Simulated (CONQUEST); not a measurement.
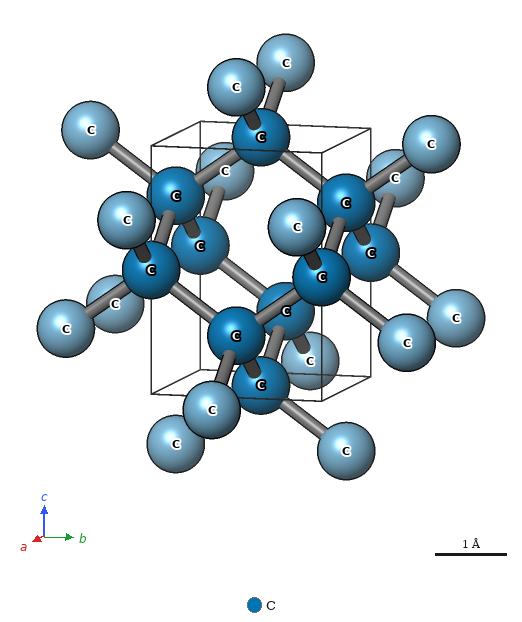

The structure (ball-and-stick view of the cell of the calculation, seen slightly off an axis; neighbours outside the cell are drawn fainter).

# C: single-point calculation

System: C (Fd-3m, 4 atoms in the cell).
Method: Kohn-Sham DFT of a periodic cell, PBE, PseudoDojo NC PBE, no spin polarisation (CONQUEST 1.3).

The structure derives from an entry of the Crystallography Open Database.

### The input
```
IO.Title C
IO.Coordinates coords.dat
IO.FractionalAtomicCoords T
IO.Iprint 2
IO.Iprint_init 1
General.NumberOfSpecies 1
General.PseudopotentialType hamann
AtomMove.TypeOfRun static
AtomMove.FullStress T
Grid.GridCutoff 120
DM.SolutionMethod diagon
Diag.MPMesh T
Diag.GammaCentred T
Diag.MPMeshX 8
Diag.MPMeshY 8
Diag.MPMeshZ 6
Diag.kT 0.00183747
minE.SCTolerance 1e-6
SC.MaxIters 100
IO.AtomChargeOutput T
%block ChemicalSpeciesLabel
1 12.010 C
%endblock
```

Command:
```bash
Conquest
```

### What the program printed
```
Simulation cell dimensions:     4.7660 a0 x     4.7660 a0 x     6.7402 a0

      Atomic coordinates (a0)
         Atom         X         Y         Z  Species
            1    0.0000    2.3830    1.6850        1
            2    2.3830    0.0000    5.0551        1
            3    0.0000    0.0000    3.3701        1
            4    2.3830    2.3830    0.0000        1

         Monkhorst-Pack mesh:   8 x   8 x   6 gamma-centred
        This calculation includes non-local pseudopotentials,
         with a maximum core radius of      6.24713685

    Job title: C
    Job to be run: static calculation

    Ground state search:
      Support functions represented with PAO basis
      1:1 PAO to SF mapping
      Non-spin-polarised electrons
      Solving for the K matrix using diagonalisation
      Using Fermi-Dirac smearing

    Integration grid size:     24 x   24 x   36

    Integration grid spacing:  0.199 a0 x 0.199 a0 x 0.187 a0

    Number of species:  1
    --------------------------------------------------------
    |   #  mass (au)  Charge (e)  SF Rad (a0)  NSF  Label  |
    --------------------------------------------------------
    |   1     12.010       4.000        6.553   13  C      |
    --------------------------------------------------------
          SCF tolerance:                 0.00000100
          SCF iterations:               100

    The functional used will be GGA PBE96

           radial cut-off to be used is taken to be max PAO cut-off radius for this species:    6.247137

           greatest ang. mom. for making density from PAOs:  2
    Minimum blocs/proc is      324. Maximum blocs/proc is      324
    set_atom_dens: In set_atomic_density, electrons :      16.000000000000
 matrix_size & matrix_size_padH =           52          52

    Screened ion int: energy:     -14.956057250964 Ha

    new_SC_potl: Starting.  Tolerance:  0.10000E-05

    PulayMixSC: Starting Pulay mixing, A_up =  0.500 A_dn =  0.500
    PulayMixSC: Spin non-polarised calculation.
          Harris-Foulkes Energy            :       -24.092677136792705 Ha
          (TS=0 as O(N) or entropic contribution is negligible)
          DFT Total Energy                 :       -24.048415743571795 Ha
          Total number of electrons        :        16.000000000000192
    PulayMixSC: Pulay iteration     1 residual:              0.10320E-01
          Harris-Foulkes Energy            :       -24.060881618941288 Ha
          (TS=0 as O(N) or entropic contribution is negligible)
          DFT Total Energy                 :       -24.055445861482312 Ha
          Total number of electrons        :        16.000005356627199
    PulayMixSC: Pulay iteration     2 residual:              0.43105E-02
          Harris-Foulkes Energy            :       -24.056463937256467 Ha
          (TS=0 as O(N) or entropic contribution is negligible)
          DFT Total Energy                 :       -24.056468707186205 Ha
          Total number of electrons        :        16.000008762208864
    PulayMixSC: Pulay iteration     3 residual:              0.43884E-03
          Harris-Foulkes Energy            :       -24.056471723845743 Ha
          (TS=0 as O(N) or entropic contribution is negligible)
          DFT Total Energy                 :       -24.056470661576391 Ha
          Total number of electrons        :        16.000008521658955
    PulayMixSC: Pulay iteration     4 residual:              0.46134E-04
          Harris-Foulkes Energy            :       -24.056470901659633 Ha
          (TS=0 as O(N) or entropic contribution is negligible)
          DFT Total Energy                 :       -24.056470844547412 Ha
          Total number of electrons        :        16.000008418082174
    PulayMixSC: Pulay iteration     5 residual:              0.10294E-04
          Harris-Foulkes Energy            :       -24.056470854885447 Ha
          (TS=0 as O(N) or entropic contribution is negligible)
          DFT Total Energy                 :       -24.056470854866582 Ha
          Total number of electrons        :        16.000008414450406
    PulayMixSC: Pulay iteration     6 residual:              0.66576E-07
    PulayMixSC: Reached SCF tolerance of  0.66576E-07 after      6 iterations
      | Number of electrons      =        16.000008
      |* band energy as 2Tr[K.H] =        -9.333936543216717 Ha
      |  screened ion-ion energy =       -14.956057250963903 Ha
      |  Ha correction           =        -0.625947632122311 Ha
      |  XC correction           =         0.859469682146065 Ha
      |* Harris-Foulkes energy   =       -24.056470854885447 Ha
      |* DFT total energy        =       -24.056470854866582 Ha
      |  estimated accuracy      =        -0.000000000018865 Ha

    force: Forces on atoms (Ha/a0)
    force:  Atom   X              Y              Z
    force:     1   0.0000000000  -0.0000000000   0.0000000000
    force:     2  -0.0000000000   0.0000000000   0.0000000000
    force:     3   0.0000000000   0.0000000000  -0.0000000000
    force:     4  -0.0000000000  -0.0000000000   0.0000000000

    force: Maximum force :        0.00000000(Ha/a0) on atom         2 in z direction
    force: Force Residual:        0.00000000 Ha/a0
    force: Total stress:         -7.57682483     0.00000000     0.00000000 GPa
                             0.00000000    -7.57682483    -0.00000000
                            -0.00000000    -0.00000000    -7.87155319
    force: Average pressure:      7.67506761 GPa

    force: Finished force
    get_E_and_F: Change in energy during last step of electronic optimisation:  0.46774E-07

    BIBLIOGRAPHY: Please consider citing the following references in the conquest.bib file

    CONQUEST:         Bowler2002pt, Miyazaki2004, Nakata2020
    Basis:            Bowler2019
    DM:               Bowler:2006xr
    Pseudopotentials: Hamann2013, Bowler2019
    XC functional:    Perdew1996
```

### File coords.dat
```
    4.7660140857     0.0000000000     0.0000000000
    0.0000000000     4.7660140857     0.0000000000
    0.0000000000     0.0000000000     6.7401617577
4
  0.0000000000   0.5000000000   0.2500000000 1 T T T
  0.5000000000   0.0000000000   0.7500000000 1 T T T
  0.0000000000   0.0000000000   0.5000000000 1 T T T
  0.5000000000   0.5000000000   0.0000000000 1 T T T
```

### Results in brief

```json
{"quantity": "outcome", "value": "converged"}
{"quantity": "space group (tolerance 0.01 Å)", "value": "Fd-3m (227)"}
{"quantity": "electrons treated", "value": "16"}
{"quantity": "free energy", "value": "−654.6099 eV"}
{"quantity": "Fermi energy", "value": "−5.580 eV"}
{"quantity": "gap on the k-point mesh", "value": "4.28 eV"}
{"quantity": "pressure", "value": "7.68 GPa"}
{"quantity": "largest force (length of the vector)", "value": "under 0.001 eV/Å"}
{"quantity": "hardware", "value": "1 thread of AMD EPYC (Zen 5), 16 GiB of memory available, shared host"}
{"quantity": "wall time", "value": "52 s"}
{"quantity": "peak memory", "value": "0.4 GiB"}
```

### Notes

The cell is under a pressure of 7.7 GPa at this level, so it is not at its volume of zero pressure.
